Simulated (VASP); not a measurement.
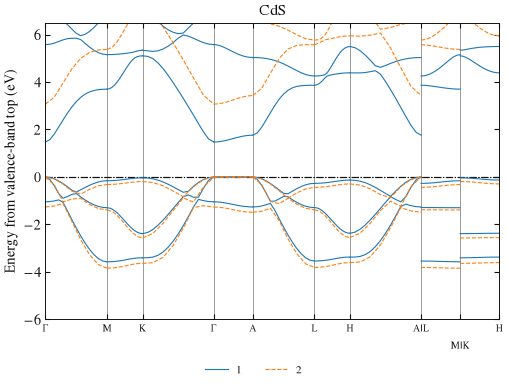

Band structures of CdS, space group P3m1 (No. 156), 2 atoms in the cell (a = 4.261 Å, c = 5.804 Å (hexagonal axes)), by two methods on the same cell. Each is counted from its own valence-band top.

Question: Which curve is which? The methods: PBE-EpsX, PBE.

Answer: 1 is PBE; 2 is PBE-EpsX. PBE gives a gap of 1.47 eV along the path and PBE-EpsX gives a gap of 3.07 eV along the path.

Settings. PBE: VASP PAW PBE potentials, release 64 (Cd, S), no spin polarisation, no spin-orbit coupling, 8×8×6 k mesh, 520 eV cutoff, Gaussian smearing of 0.02 eV (VASP 6.6.1). PBE-EpsX: a hybrid whose share of exact exchange is set to 1/ε∞, VASP PAW PBE potentials, release 64 (Cd, S), no spin polarisation, no spin-orbit coupling, 6×6×4 k mesh, 520 eV cutoff, Gaussian smearing of 0.02 eV (VASP 6.6.1).

The usual form of CdS is wurtzite or zincblende. The cell was derived from a database entry in an earlier step, so it needn't be the measured one. LDA, GGA and most meta-GGA functionals understate gaps. PBE-EpsX: the PAW data sets were made with another functional.

Wall times with 2 atoms in the input: PBE band structure, 96 s on one MPI rank of Intel Xeon Platinum 8488C (Sapphire Rapids); PBE-EpsX band structure, 58 min on one MPI rank of Intel Xeon Platinum 8375C (Ice Lake). The times give a sense of scale, and aren't a controlled comparison. The hosts were shared with other jobs, which can slow a run.
